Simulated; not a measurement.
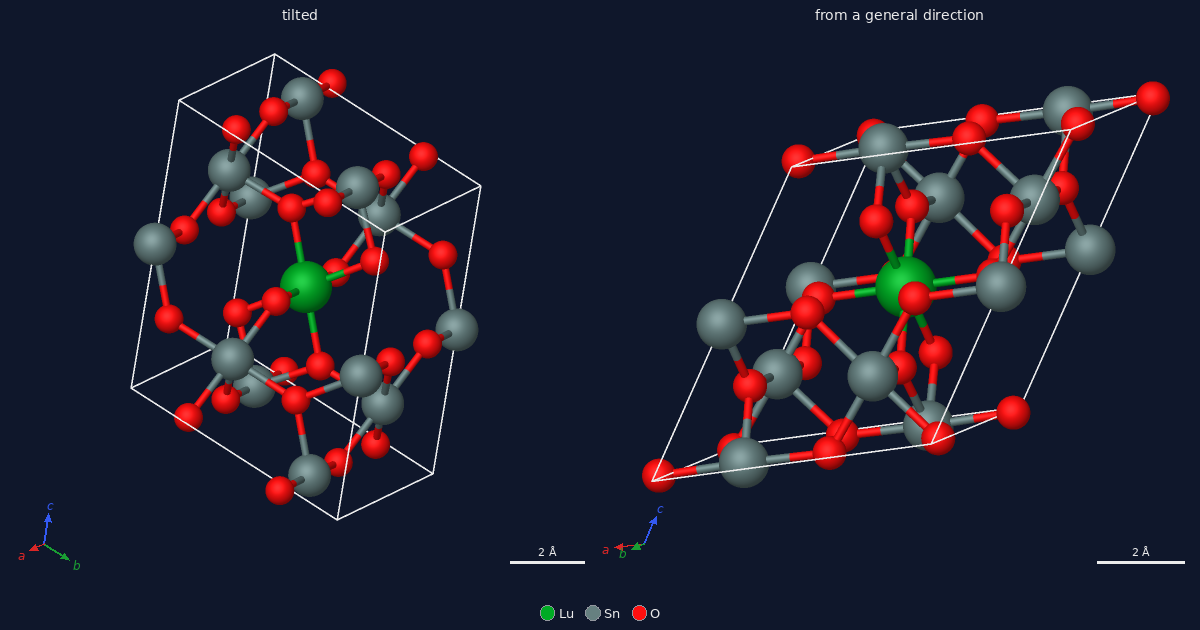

The image is a ball-and-stick drawing of a crystal, viewed slightly off an axis and from a general direction. Lines trace the edges of the supercell. The host is SnO2, in a cell of 24 sites, and the cell carries a charge of -1.

Spot the defect.

Lutetium on a tin site (a substitutional impurity). It is bonded to six O in a distorted octahedral arrangement at about 2.1 to 2.2 Å.

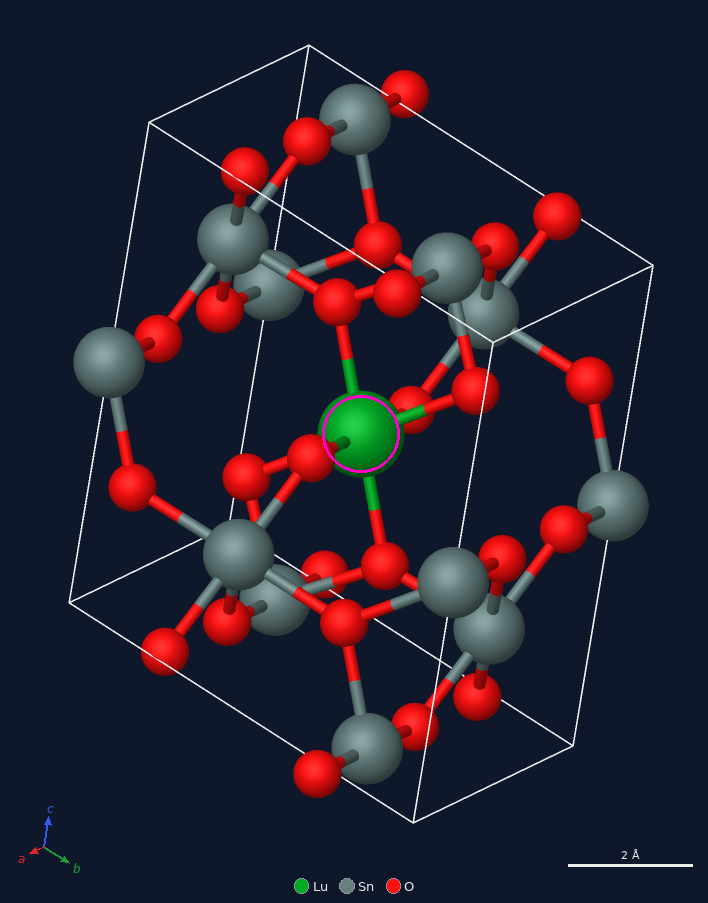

The same cell with a ring at the defect's site.

The atoms were relaxed in the host's cell with the program, DFT PBE, scalar-relativistic, plane waves, PAW.

The PBE relaxation behind this (24 atoms in its input) needed 25 s (wall time) on 8 threads of Arm Neoverse V1, with a peak memory of 1.7 GiB. The machine was shared, and the program was a development build.
